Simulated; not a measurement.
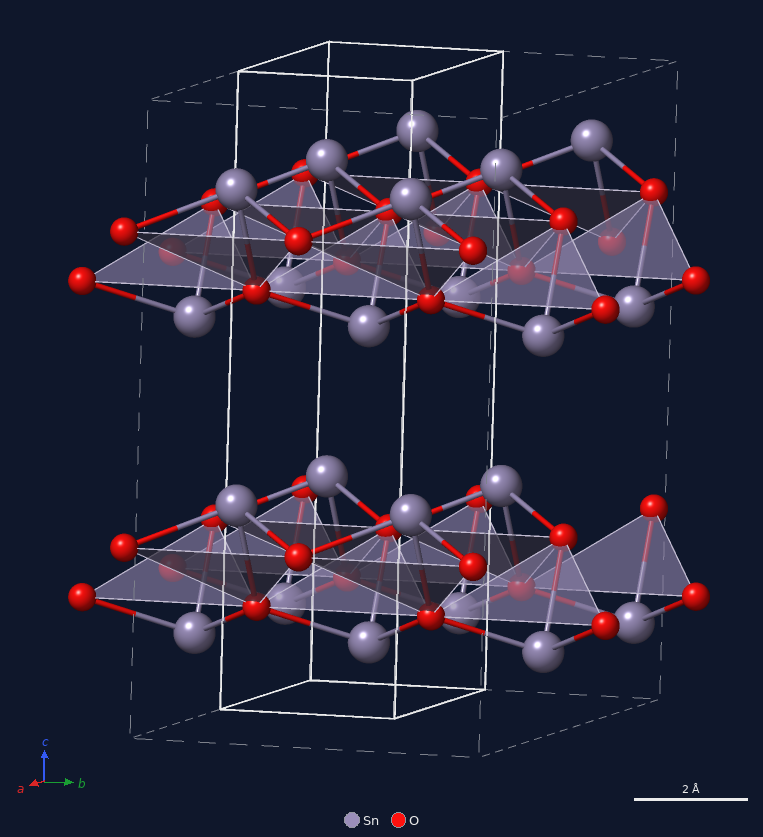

The image is a polyhedral drawing of a crystal, viewed slightly off an axis. The structure is repeated 2×2×1 times; solid lines mark one conventional unit cell. Some neighbours outside the box are added. Cell: a = 4.222 Å, b = 3.355 Å, c = 11.380 Å, α = 90.00°, β = 94.26°, γ = 90.00°.

Caption:

Chemical formula SnO. The lattice is primitive monoclinic and the space group Pm (No. 6). It has 8 atoms to the cell (4 Sn, 4 O). The neighbours of Sn are three O in a trigonal pyramidal arrangement at about 2.2 Å. O is linked to three Sn at about 2.2 Å. The contacts within bonding distance build SnO layers parallel to (001).

Origin of the cell: a structure listed in the Materials Project. The cell was then strained or its atoms displaced on purpose. An electronic-structure calculation with the program was run on it.

At this level of theory the run's own cell isn't at rest (forces up to 0.6 eV/Å), so its distances can differ from those at equilibrium, the more so the softer the solid.

Timing: the PBEsol single point behind this (8 atoms in its input) took 7.9 s on 2 threads of Intel Xeon 6975P-C (Granite Rapids), with a peak memory of 0.59 GiB. The host was shared with other jobs. The program was a development build.
